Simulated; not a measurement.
**PtSe2: geometry relaxation (part 1 of 2)**

System: PtSe2 (slab, 6 atoms in the cell).
Method: DFT PBE+D3(BJ), scalar-relativistic, plane waves, PAW, no spin polarisation.

The structure derives from an entry of the Crystallography Open Database. The input holds or restrains some coordinates. Figures and captions count atoms from 1; the log counts them from 0 in places.

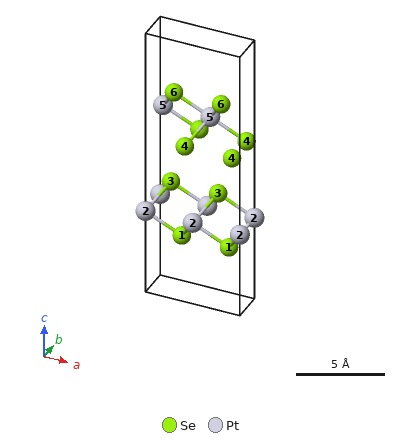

Figure 1. The input geometry (ball-and-stick view of the 2 × 1 repeat of the cell, with the vacuum cut short, seen slightly off an axis; atoms are numbered from 1 in the order of the input).

## Input
```yaml
crystal:
  lattice:
    - [3.7069016985, 0.0, 0.0]
    - [-1.8534508492, 3.2102710402, 0.0]
    - [0.0, 0.0, 22.7988453851]
  atoms:
    - { symbol: Se, position: [0.6666666667, 0.3333333333, 0.1973784165] }
    - { symbol: Pt, position: [0.0, 0.0, 0.2556237931] }
    - { symbol: Se, position: [0.3333333333, 0.6666666667, 0.3134281294] }
    - { symbol: Se, position: [0.8333333333, 1.0, 0.4503914246] }
    - { symbol: Pt, position: [0.1666666667, 0.6666666667, 0.5082012814] }
    - { symbol: Se, position: [0.5, 1.3333333333, 0.5664437246] }
basis:
  ecutwfc: 420
kpoints:
  mp_grid: { grid: [9, 9, 1] }
hamiltonian:
  xc: pbe
  dispersion: d3bj
scf:
  occupations: { method: gaussian, width: 0.05 }
output:
  forces: true
  eigenvalues: true
  write_density: true
  write_potential: true
  elf: true
  volumetric_format: npy
relax:
  adjacent_minimum: "off"
  f_tol: 0.003
  max_steps: 20
  constraints: [{ site: 0 }, { sites: [1, 2, 3, 4, 5], fix: xy }]
efield:
  axis: 3
  dipole_correction: true
  ramp_width: 0.04
```

Run as:
```bash
dft run input.yaml --threads 1 --pin off --max-ram 3072MiB --backend cpu --events-out ev --progress --plain --runs-dir out
```

## The program's output
```
Engine: dft, x86_64-unknown-linux-gnu
Pseudopotentials: kind: paw
Pseudopotential: Se, paw, valence charge 16, recommended cutoff 420 eV (normal), Se.paw
Pseudopotential: Pt, paw, valence charge 18, recommended cutoff 420 eV (normal), Pt.paw
Functional definition: PBE
  parameter kappa = 0.804
  parameter beta = 0.06672455060314922
  exchange = pbe_x(kappa = kappa, mu = beta*pi^2/3)
  correlation = pbe_c(beta = beta)
Crystal: 6 atoms, lattice volume = 271.310 Å³
Basis set: ecut = 420 eV, 5357 PW (Γ), exchange–correlation on 50×50×320 points (8 copies of the dense FFT grid, shifted against one another)
Bands: 60, of which v1, the nominal top of the filled ones, is band 50 counted from 1 (49 counted from 0)
Symmetry: 1 space group operations
k-points: 41 of 81 (time reversal used)
Non-local potential: Se, projectors of the file, l = 0: 2, l = 1: 2, l = 2: 3, l = 3: 1
Non-local potential: Pt, projectors of the file, l = 0: 3, l = 1: 2, l = 2: 2, l = 3: 1
PAW form: soft (Blöchl's): semilocal exchange-correlation on the pseudo side does not see the compensation charge
PAW one-centre angular grid: Se, 590 points (default); XC on 64 Gauss nodes
PAW one-centre angular grid: Pt, 590 points (default); XC on 64 Gauss nodes
Initial density: superposition of atomic densities (neutral atoms: chi_scale 0, normalization atom), corrected by the library's trained network
Initial wavefunctions: pseudopotential atomic-orbital guess
Functional: x = pbe(κ = 0.804, μ = 0.2195149727645171), c = pbe(β = 0.06672455060314922)
SCF iter   1: F=—  HF=-46926.810759 eV  |F-HF|=—  |Δ(HF+E_count)|=         —  Δρ=2.15e-3  dr2=3.87e-2  ethr=1.77e-3  p=0.000 e·Å  D=7.31e-7 V/Å  ΔV_dip=-0.00 eV  dr2_dipole=1.31e-8  V_vac-E_F(+/−)=4.80/4.80 eV  ⟨swp⟩=7.8  Hψ=9824  notcnv=0  defer=25
efield: sawtooth ramp at fractional position 0.8619 (placed from the atoms, in the widest stretch of the axis that holds none; the zero of the levels goes with the place), width 0.0400; the density the first Hamiltonian is built on has a dipole p = 0.000 e·Å; the dipole correction subtracts the counter field D = 7.31e-7 V/Å, which shifts the + side's vacuum level by -0.00 eV against the − side's; the planar-averaged density in the ramp window peaks in size at 2.2e-5 e/Å³
preconditioner: auto → Resta (q_TF=auto, 2.310 Å⁻¹)  ε∞=3.5  [insulator: Δε(μ)=0.754 eV  Ē_g=9.521 eV  σ=0.050 eV  W_gap=1.00  n_scr=70 (ndim 8)  ℏωp=15.0 eV  f_vac=0.512  D(μ)=0.00/eV (n_scr^D=0)  ε∞_Penn≈3.5  vacuum switching on, ρ_ref=6.6e-3 e/Å³]
SCF iter   2: F=—  HF=-46926.810143 eV  |F-HF|=—  |Δ(HF+E_count)|=   6.16e-4  Δρ=1.64e-3  dr2=4.01e-2  ethr=3.87e-5  p=0.000 e·Å  D=2.30e-5 V/Å  ΔV_dip=-0.00 eV  dr2_dipole=9.55e-8  V_vac-E_F(+/−)=4.91/4.92 eV  ⟨swp⟩=2.0  Hψ=3775  notcnv=0  defer=245
SCF iter   3: F=—  HF=-46926.807187 eV  |F-HF|=—  |Δ(HF+E_count)|=   2.96e-3  Δρ=6.40e-4  dr2=2.49e-3  ethr=3.87e-5  p=-0.000 e·Å  D=-4.68e-6 V/Å  ΔV_dip=0.00 eV  dr2_dipole=1.27e-8  V_vac-E_F(+/−)=4.84/4.84 eV  ⟨swp⟩=2.0  Hψ=2633  notcnv=0  defer=245
SCF iter   4: F=—  HF=-46926.807462 eV  |F-HF|=—  |Δ(HF+E_count)|=   2.75e-4  Δρ=4.68e-4  dr2=9.70e-4  ethr=2.49e-6  p=0.000 e·Å  D=1.93e-5 V/Å  ΔV_dip=-0.00 eV  dr2_dipole=5.57e-8  V_vac-E_F(+/−)=4.84/4.85 eV  ⟨swp⟩=2.0  Hψ=3006  notcnv=0  defer=245
SCF iter   5: F=—  HF=-46926.807391 eV  |F-HF|=—  |Δ(HF+E_count)|=   7.06e-5  Δρ=8.46e-5  dr2=2.23e-5  ethr=9.70e-7  p=-0.000 e·Å  D=-6.90e-6 V/Å  ΔV_dip=0.00 eV  dr2_dipole=2.42e-8  V_vac-E_F(+/−)=4.84/4.84 eV  ⟨swp⟩=2.0  Hψ=2961  notcnv=0  defer=245
SCF iter   6: F=—  HF=-46926.807470 eV  |F-HF|=—  |Δ(HF+E_count)|=   7.85e-5  Δρ=3.70e-5  dr2=5.30e-6  ethr=2.23e-8  p=0.000 e·Å  D=4.74e-5 V/Å  ΔV_dip=-0.00 eV  dr2_dipole=4.61e-7  V_vac-E_F(+/−)=4.85/4.85 eV  ⟨swp⟩=2.1  Hψ=3119  notcnv=0  defer=245
SCF iter   7: F=—  HF=-46926.807476 eV  |F-HF|=—  |Δ(HF+E_count)|=   6.10e-6  Δρ=2.15e-5  dr2=7.63e-6  ethr=5.30e-9  p=-0.000 e·Å  D=-1.34e-4 V/Å  ΔV_dip=0.00 eV  dr2_dipole=4.14e-6  V_vac-E_F(+/−)=4.85/4.85 eV  ⟨swp⟩=2.1  Hψ=3119  notcnv=0  defer=245
SCF iter   8: F=—  HF=-46926.807475 eV  |F-HF|=—  |Δ(HF+E_count)|=   5.17e-7  Δρ=1.23e-5  dr2=8.57e-7  ethr=5.30e-9  p=0.000 e·Å  D=3.53e-5 V/Å  ΔV_dip=-0.00 eV  dr2_dipole=2.48e-7  V_vac-E_F(+/−)=4.85/4.85 eV  ⟨swp⟩=2.0  Hψ=2585  notcnv=0  defer=245
iter 9 did not close the SCF: its close was put off until two iterations running show no level that it waits for move by more than its bar (scf_convergence_deferred on its scf_iter line)
SCF iter   9: F=-46926.807476 eV  HF=-46926.807476 eV  |F-HF|=4.29e-8  |Δ(HF+E_count)|=   4.43e-7  Δρ=3.06e-6  dr2=3.16e-8  ethr=2.25e-10  p=0.000 e·Å  D=5.77e-6 V/Å  ΔV_dip=-0.00 eV  dr2_dipole=2.61e-9  V_vac-E_F(+/−)=4.85/4.85 eV  ⟨swp⟩=20.0  Hψ=19809  notcnv=0
iter 10 did not close the SCF: its close was put off until two iterations running show no level that it waits for move by more than its bar (scf_convergence_deferred on its scf_iter line)
SCF iter  10: F=-46926.807476 eV  HF=-46926.807476 eV  |F-HF|=8.99e-9  |Δ(HF+E_count)|=   5.34e-8  Δρ=1.11e-6  dr2=3.32e-9  ethr=3.16e-11  p=0.000 e·Å  D=2.77e-6 V/Å  ΔV_dip=-0.00 eV  dr2_dipole=9.08e-11  V_vac-E_F(+/−)=4.85/4.85 eV  ⟨swp⟩=8.8  Hψ=15026  notcnv=0
SCF iter  11: F=-46926.807476 eV  HF=-46926.807476 eV  |F-HF|=6.04e-10  |Δ(HF+E_count)|=   1.02e-8  Δρ=4.76e-7  dr2=1.26e-9  ethr=3.32e-12  p=0.000 e·Å  D=2.02e-6 V/Å  ΔV_dip=-0.00 eV  dr2_dipole=7.63e-12  V_vac-E_F(+/−)=4.85/4.85 eV  ⟨swp⟩=7.6  Hψ=14418  notcnv=0
SCF 1 converged in 11 iterations: F = -46926.807476 eV  dr2 = 1.26e-9
  greatest PAW one-centre occupation: 1.000 electrons in one spin orbital (limit 2), on the Pt atom at site 1 (counted from 0), in its partial waves of l = 0
relax step   1: F+E_penalty+E_count = -46926.80747597 eV  Δ(F+E_penalty+E_count) = +0.000e0 eV  max|allowed force component| = 6.274e-2 eV/Å  Δτ_max = 0.0000 Å  (11 SCF iters, dr2 threshold 2.25e-7 eV, accepted)
Initial density: handed on by an earlier stage of this run
Initial wavefunctions: those handed on with the density
iter 1 solved again at ethr=1.84e-4 eV; its pass at ethr=3.10e-3 eV (dr2=1.84e-1 eV) is discarded
SCF iter   1: F=—  HF=-46926.812980 eV  |F-HF|=—  |Δ(HF+E_count)|=         —  Δρ=1.74e-2  dr2=1.83e-1  ethr=1.84e-4  p=-0.000 e·Å  D=-1.08e-5 V/Å  ΔV_dip=0.00 eV  dr2_dipole=4.10e-4  V_vac-E_F(+/−)=4.78/4.78 eV  ⟨swp⟩=1.9  Hψ=8686  notcnv=0  defer=246
efield: sawtooth ramp at fractional position 0.8619 (handed on by an earlier solve), width 0.0400; the density the first Hamiltonian is built on has a dipole p = -0.000 e·Å; the dipole correction subtracts the counter field D = -1.08e-5 V/Å, which shifts the + side's vacuum level by +0.00 eV against the − side's; the planar-averaged density in the ramp window peaks in size at 1.5e-5 e/Å³
preconditioner: auto → Resta (q_TF=auto, 2.310 Å⁻¹)  ε∞=3.5  [insulator: Δε(μ)=0.590 eV  Ē_g=9.532 eV  σ=0.050 eV  W_gap=1.00  n_scr=70 (ndim 8)  ℏωp=15.0 eV  f_vac=0.518  D(μ)=0.00/eV (n_scr^D=0)  ε∞_Penn≈3.5  vacuum switching on, ρ_ref=6.6e-3 e/Å³]
SCF iter   2: F=—  HF=-46926.806562 eV  |F-HF|=—  |Δ(HF+E_count)|=   6.42e-3  Δρ=8.88e-3  dr2=5.02e-2  ethr=1.83e-4  p=0.005 e·Å  D=3.25e-3 V/Å  ΔV_dip=-0.07 eV  dr2_dipole=1.78e-3  V_vac-E_F(+/−)=4.76/4.84 eV  ⟨swp⟩=2.0  Hψ=2986  notcnv=0  defer=246
SCF iter   3: F=—  HF=-46926.822584 eV  |F-HF|=—  |Δ(HF+E_count)|=   1.60e-2  Δρ=3.48e-3  dr2=1.38e-1  ethr=5.02e-5  p=-0.020 e·Å  D=-1.33e-2 V/Å  ΔV_dip=0.30 eV  dr2_dipole=5.66e-2  V_vac-E_F(+/−)=4.90/4.59 eV  ⟨swp⟩=2.0  Hψ=4223  notcnv=0  defer=246  recentre
SCF iter   4: F=—  HF=-46926.809773 eV  |F-HF|=—  |Δ(HF+E_count)|=   1.28e-2  Δρ=9.33e-4  dr2=7.23e-3  ethr=5.02e-5  p=0.007 e·Å  D=4.74e-3 V/Å  ΔV_dip=-0.11 eV  dr2_dipole=3.82e-3  V_vac-E_F(+/−)=4.73/4.84 eV  ⟨swp⟩=2.0  Hψ=3176  notcnv=0  defer=246
SCF iter   5: F=—  HF=-46926.809161 eV  |F-HF|=—  |Δ(HF+E_count)|=   6.12e-4  Δρ=4.07e-4  dr2=4.88e-4  ethr=7.23e-6  p=0.000 e·Å  D=2.93e-4 V/Å  ΔV_dip=-0.01 eV  dr2_dipole=3.30e-5  V_vac-E_F(+/−)=4.78/4.79 eV  ⟨swp⟩=1.9  Hψ=2723  notcnv=0  defer=246
SCF iter   6: F=—  HF=-46926.809217 eV  |F-HF|=—  |Δ(HF+E_count)|=   5.59e-5  Δρ=1.83e-4  dr2=5.20e-4  ethr=4.88e-7  p=0.001 e·Å  D=5.75e-4 V/Å  ΔV_dip=-0.01 eV  dr2_dipole=1.20e-5  V_vac-E_F(+/−)=4.78/4.79 eV  ⟨swp⟩=2.0  Hψ=3061  notcnv=0  defer=246
SCF iter   7: F=—  HF=-46926.809182 eV  |F-HF|=—  |Δ(HF+E_count)|=   3.47e-5  Δρ=9.19e-5  dr2=1.49e-5  ethr=4.88e-7  p=0.001 e·Å  D=3.70e-4 V/Å  ΔV_dip=-0.01 eV  dr2_dipole=2.99e-7  V_vac-E_F(+/−)=4.78/4.79 eV  ⟨swp⟩=2.0  Hψ=2451  notcnv=0  defer=246
SCF iter   8: F=—  HF=-46926.809259 eV  |F-HF|=—  |Δ(HF+E_count)|=   7.73e-5  Δρ=3.87e-5  dr2=7.08e-6  ethr=1.49e-8  p=0.000 e·Å  D=1.85e-4 V/Å  ΔV_dip=-0.00 eV  dr2_dipole=2.58e-8  V_vac-E_F(+/−)=4.79/4.79 eV  ⟨swp⟩=2.0  Hψ=3111  notcnv=0  defer=246
SCF iter   9: F=—  HF=-46926.809260 eV  |F-HF|=—  |Δ(HF+E_count)|=   2.56e-7  Δρ=1.36e-5  dr2=7.60e-7  ethr=7.08e-9  p=0.000 e·Å  D=1.50e-4 V/Å  ΔV_dip=-0.00 eV  dr2_dipole=2.65e-10  V_vac-E_F(+/−)=4.79/4.79 eV  ⟨swp⟩=2.0  Hψ=2951  notcnv=0  defer=246
SCF iter  10: F=-46926.809260 eV  HF=-46926.809260 eV  |F-HF|=1.05e-7  |Δ(HF+E_count)|=   3.54e-7  Δρ=5.57e-6  dr2=6.61e-8  ethr=2.46e-10  p=0.000 e·Å  D=1.24e-4 V/Å  ΔV_dip=-0.00 eV  dr2_dipole=1.92e-9  V_vac-E_F(+/−)=4.79/4.79 eV  ⟨swp⟩=18.9  Hψ=19543  notcnv=0
SCF 2 converged in 10 iterations: F = -46926.809260 eV  dr2 = 6.61e-8
  greatest PAW one-centre occupation: 1.000 electrons in one spin orbital (limit 2), on the Pt atom at site 4 (counted from 0), in its partial waves of l = 0
relax step   2: F+E_penalty+E_count = -46926.80926008 eV  Δ(F+E_penalty+E_count) = -1.784e-3 eV  max|allowed force component| = 1.491e-1 eV/Å  Δτ_max = 0.1949 Å  (10 SCF iters, dr2 threshold 2.46e-7 eV, accepted)
SCF iter   1: F=—  HF=-46926.812126 eV  |F-HF|=—  |Δ(HF+E_count)|=         —  Δρ=2.36e-3  dr2=3.44e-3  ethr=3.66e-5  p=0.000 e·Å  D=1.22e-4 V/Å  ΔV_dip=-0.00 eV  dr2_dipole=1.49e-5  V_vac-E_F(+/−)=4.80/4.80 eV  ⟨swp⟩=2.2  Hψ=4242  notcnv=0  defer=246
efield: sawtooth ramp at fractional position 0.8619 (handed on by an earlier solve), width 0.0400; the density the first Hamiltonian is built on has a dipole p = 0.000 e·Å; the dipole correction subtracts the counter field D = 1.22e-4 V/Å, which shifts the + side's vacuum level by -0.00 eV against the − side's; the planar-averaged density in the ramp window peaks in size at 2.1e-5 e/Å³
preconditioner: auto → Resta (q_TF=auto, 2.310 Å⁻¹)  ε∞=3.4  [insulator: Δε(μ)=0.628 eV  Ē_g=9.559 eV  σ=0.050 eV  W_gap=1.00  n_scr=70 (ndim 8)  ℏωp=15.0 eV  f_vac=0.518  D(μ)=0.00/eV (n_scr^D=0)  ε∞_Penn≈3.4  vacuum switching on, ρ_ref=6.6e-3 e/Å³]
SCF iter   2: F=—  HF=-46926.811917 eV  |F-HF|=—  |Δ(HF+E_count)|=   2.09e-4  Δρ=1.23e-3  dr2=9.56e-4  ethr=3.44e-6  p=-0.001 e·Å  D=-5.20e-4 V/Å  ΔV_dip=0.01 eV  dr2_dipole=3.11e-5  V_vac-E_F(+/−)=4.80/4.79 eV  ⟨swp⟩=2.0  Hψ=3244  notcnv=0  defer=246
SCF iter   3: F=—  HF=-46926.812248 eV  |F-HF|=—  |Δ(HF+E_count)|=   3.31e-4  Δρ=4.36e-4  dr2=2.58e-3  ethr=9.56e-7  p=0.003 e·Å  D=1.89e-3 V/Å  ΔV_dip=-0.04 eV  dr2_dipole=9.63e-4  V_vac-E_F(+/−)=4.78/4.83 eV  ⟨swp⟩=2.0  Hψ=4018  notcnv=0  defer=246
SCF iter   4: F=—  HF=-46926.812018 eV  |F-HF|=—  |Δ(HF+E_count)|=   2.30e-4  Δρ=1.52e-4  dr2=2.76e-4  ethr=9.56e-7  p=-0.001 e·Å  D=-7.95e-4 V/Å  ΔV_dip=0.02 eV  dr2_dipole=1.30e-4  V_vac-E_F(+/−)=4.81/4.79 eV  ⟨swp⟩=2.0  Hψ=2809  notcnv=0  defer=246
SCF iter   5: F=—  HF=-46926.811988 eV  |F-HF|=—  |Δ(HF+E_count)|=   3.03e-5  Δρ=4.41e-5  dr2=9.72e-6  ethr=2.76e-7  p=-0.000 e·Å  D=-5.16e-5 V/Å  ΔV_dip=0.00 eV  dr2_dipole=3.62e-8  V_vac-E_F(+/−)=4.80/4.80 eV  ⟨swp⟩=2.0  Hψ=2459  notcnv=0  defer=246
SCF iter   6: F=—  HF=-46926.811989 eV  |F-HF|=—  |Δ(HF+E_count)|=   1.68e-6  Δρ=3.28e-5  dr2=1.75e-5  ethr=9.72e-9  p=-0.000 e·Å  D=-9.50e-5 V/Å  ΔV_dip=0.00 eV  dr2_dipole=7.34e-7  V_vac-E_F(+/−)=4.80/4.80 eV  ⟨swp⟩=2.0  Hψ=3079  notcnv=0  defer=246
SCF iter   7: F=-46926.811988 eV  HF=-46926.811988 eV  |F-HF|=1.18e-7  |Δ(HF+E_count)|=   1.25e-6  Δρ=8.36e-6  dr2=2.12e-7  ethr=1.39e-9  p=-0.000 e·Å  D=-3.34e-5 V/Å  ΔV_dip=0.00 eV  dr2_dipole=2.80e-9  V_vac-E_F(+/−)=4.80/4.80 eV  ⟨swp⟩=17.4  Hψ=20608  notcnv=0
SCF 3 converged in 7 iterations: F = -46926.811988 eV  dr2 = 2.12e-7
relax step   3: F+E_penalty+E_count = -46926.81198808 eV  Δ(F+E_penalty+E_count) = -2.728e-3 eV  max|allowed force component| = 8.703e-3 eV/Å  Δτ_max = 0.0285 Å  (7 SCF iters, dr2 threshold 1.39e-6 eV, accepted)
SCF iter   1: F=—  HF=-46926.812302 eV  |F-HF|=—  |Δ(HF+E_count)|=         —  Δρ=2.24e-3  dr2=2.84e-3  ethr=2.59e-5  p=-0.000 e·Å  D=-3.18e-5 V/Å  ΔV_dip=0.00 eV  dr2_dipole=1.91e-6  V_vac-E_F(+/−)=4.81/4.81 eV  ⟨swp⟩=2.1  Hψ=4226  notcnv=0  defer=246
efield: sawtooth ramp at fractional position 0.8619 (handed on by an earlier solve), width 0.0400; the density the first Hamiltonian is built on has a dipole p = -0.000 e·Å; the dipole correction subtracts the counter field D = -3.18e-5 V/Å, which shifts the + side's vacuum level by +0.00 eV against the − side's; the planar-averaged density in the ramp window peaks in size at 2.3e-5 e/Å³
preconditioner: auto → Resta (q_TF=auto, 2.310 Å⁻¹)  ε∞=3.4  [insulator: Δε(μ)=0.643 eV  Ē_g=9.557 eV  σ=0.050 eV  W_gap=1.00  n_scr=70 (ndim 8)  ℏωp=15.0 eV  f_vac=0.517  D(μ)=0.00/eV (n_scr^D=0)  ε∞_Penn≈3.4  vacuum switching on, ρ_ref=6.6e-3 e/Å³]
SCF iter   2: F=—  HF=-46926.812132 eV  |F-HF|=—  |Δ(HF+E_count)|=   1.70e-4  Δρ=1.17e-3  dr2=7.28e-4  ethr=2.84e-6  p=-0.000 e·Å  D=-2.78e-4 V/Å  ΔV_dip=0.01 eV  dr2_dipole=1.92e-6  V_vac-E_F(+/−)=4.81/4.80 eV  ⟨swp⟩=2.0  Hψ=3257  notcnv=0  defer=246
SCF iter   3: F=—  HF=-46926.812212 eV  |F-HF|=—  |Δ(HF+E_count)|=   7.93e-5  Δρ=1.99e-4  dr2=5.25e-4  ethr=7.28e-7  p=0.001 e·Å  D=5.47e-4 V/Å  ΔV_dip=-0.01 eV  dr2_dipole=9.18e-5  V_vac-E_F(+/−)=4.80/4.82 eV  ⟨swp⟩=2.0  Hψ=4018  notcnv=0  defer=246
SCF iter   4: F=—  HF=-46926.812162 eV  |F-HF|=—  |Δ(HF+E_count)|=   4.99e-5  Δρ=7.31e-5  dr2=3.66e-5  ethr=5.25e-7  p=-0.000 e·Å  D=-3.27e-4 V/Å  ΔV_dip=0.01 eV  dr2_dipole=1.27e-5  V_vac-E_F(+/−)=4.81/4.80 eV  ⟨swp⟩=2.0  Hψ=2537  notcnv=0  defer=246
SCF iter   5: F=—  HF=-46926.812160 eV  |F-HF|=—  |Δ(HF+E_count)|=   2.21e-6  Δρ=4.52e-5  dr2=1.64e-5  ethr=3.66e-8  p=0.000 e·Å  D=5.48e-5 V/Å  ΔV_dip=-0.00 eV  dr2_dipole=4.06e-6  V_vac-E_F(+/−)=4.81/4.81 eV  ⟨swp⟩=2.0  Hψ=2888  notcnv=0  defer=246
SCF iter   6: F=—  HF=-46926.812149 eV  |F-HF|=—  |Δ(HF+E_count)|=   1.05e-5  Δρ=1.97e-5  dr2=2.83e-6  ethr=1.64e-8  p=-0.000 e·Å  D=-7.60e-5 V/Å  ΔV_dip=0.00 eV  dr2_dipole=1.57e-7  V_vac-E_F(+/−)=4.81/4.81 eV  ⟨swp⟩=2.0  Hψ=2549  notcnv=0  defer=246
SCF iter   7: F=—  HF=-46926.812220 eV  |F-HF|=—  |Δ(HF+E_count)|=   7.10e-5  Δρ=9.45e-6  dr2=2.00e-7  ethr=2.83e-9  p=-0.000 e·Å  D=-3.97e-5 V/Å  ΔV_dip=0.00 eV  dr2_dipole=9.14e-10  V_vac-E_F(+/−)=4.81/4.81 eV  ⟨swp⟩=2.0  Hψ=3074  notcnv=0  defer=246
SCF iter   8: F=—  HF=-46926.812220 eV  |F-HF|=—  |Δ(HF+E_count)|=   1.36e-7  Δρ=2.82e-6  dr2=4.08e-8  ethr=2.00e-10  p=-0.000 e·Å  D=-1.51e-5 V/Å  ΔV_dip=0.00 eV  dr2_dipole=1.43e-9  V_vac-E_F(+/−)=4.81/4.81 eV  ⟨swp⟩=2.0  Hψ=3011  notcnv=0  defer=246
SCF iter   9: F=-46926.812220 eV  HF=-46926.812220 eV  |F-HF|=2.65e-9  |Δ(HF+E_count)|=   2.30e-8  Δρ=1.30e-6  dr2=8.00e-9  ethr=9.00e-12  p=-0.000 e·Å  D=-6.96e-6 V/Å  ΔV_dip=0.00 eV  dr2_dipole=7.10e-11  V_vac-E_F(+/−)=4.81/4.81 eV  ⟨swp⟩=17.0  Hψ=17807  notcnv=0
SCF 4 converged in 9 iterations: F = -46926.812220 eV  dr2 = 8.00e-9
relax step   4: F+E_penalty+E_count = -46926.81222022 eV  Δ(F+E_penalty+E_count) = -2.321e-4 eV  max|allowed force component| = 4.160e-3 eV/Å  Δτ_max = 0.0234 Å  (9 SCF iters, accepted)
```

Timing: the PBE+D3(BJ) relaxation behind this (6 atoms in its input) took 4.4 min on one thread of AMD EPYC 7R43 (Zen 3), with a peak memory of 0.81 GiB. The host was shared, and the program was a development build.
